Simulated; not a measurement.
Input file:

```
crystal:
  lattice:
    - [2.9789705319, 0.0, 0.0]
    - [-1.489485266, 2.5798641577, 0.0]
    - [0.0, 0.0, 4.8053027723]
  atoms:
    - { symbol: Ti, position: [0.6666666667, 0.3333333333, 0.2661701761] }
    - { symbol: Ti, position: [0.3333333333, 0.6666666667, 0.7338298239] }
    - { symbol: O, position: [0.0, 0.0, 0.0] }
basis:
  ecutwfc: 420
kpoints:
  mp_grid: { grid: [18, 18, 10] }
  band_path:
    path:
      - [[0.0, 0.0, 0.0], [0.5, 0.0, 0.0], [0.33333333, 0.33333333, 0.0], [0.0, 0.0, 0.0], [0.0, 0.0, 0.5], [0.5, 0.0, 0.5], [0.33333333, 0.33333333, 0.5], [0.0, 0.0, 0.5]]
      - [[0.5, 0.0, 0.5], [0.5, 0.0, 0.0]]
      - [[0.33333333, 0.33333333, 0.5], [0.33333333, 0.33333333, 0.0]]
    npoints: 14
hamiltonian:
  xc: pbesol
scf:
  occupations: { method: gaussian, width: 0.1 }
  n_extra_bands: 7
output:
  forces: true
  stress: true
  eigenvalues: true
  populations: true
  dos: { projected: true, de: 0.02, nscf_kmesh: { grid: [27, 27, 15] } }
  bader: true
  write_density: true
  write_potential: true
  elf: true
  volumetric_format: npy
```

Run with:

```sh
dft run input.yaml --threads 1 --pin off --max-ram 2560MiB --backend cpu --events-out ev --progress --plain --runs-dir out
```

Below, planes, directions and counts refer to the conventional cell (a = 2.98 Å, b = 2.98 Å, c = 4.81 Å, α = 90.00°, β = 90.00°, γ = 120.00°).

Space group P-3m1; computed pressure about −7 GPa in this cell; computed without spin polarisation.

All numbers below come from DFT PBEsol, scalar-relativistic, plane waves, PAW.

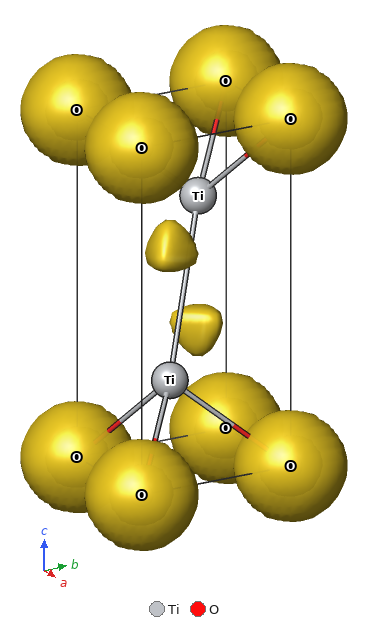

Ti2O. Isosurface of the ELF at 0.75 (yellow), seen slightly off an axis. Core shells and regions of very low density are left out. Sticks mark near contacts.

In a PAW calculation such maps are meaningful between the atoms, not at the nuclei.

> Describe the localisation domains.

The ELF exceeds this value in one region wrapped around O (its valence shell) and two pockets between the atoms, centred on no nucleus (multi-centre or interstitial), counted in one cell of 3 atoms. Regions shared between cells count once. Along the contacts the grid gives the following. Ti–O (2.14 Å): the ELF peaks at about 0.80 in the valence shell of O, 0.6 Å from its nucleus, and is about 0.10 at the midpoint: no localised pair shows between them. Ti–Ti (2.83 Å): the ELF is about 0.30 at the midpoint; no localised pair shows between them.

Cost: the PBEsol single point behind this (3 atoms in its input) took 64 s of wall time on one thread of Intel Xeon at 2.7 GHz, with a peak memory of 0.74 GiB. The host was shared, and the program was a development build.
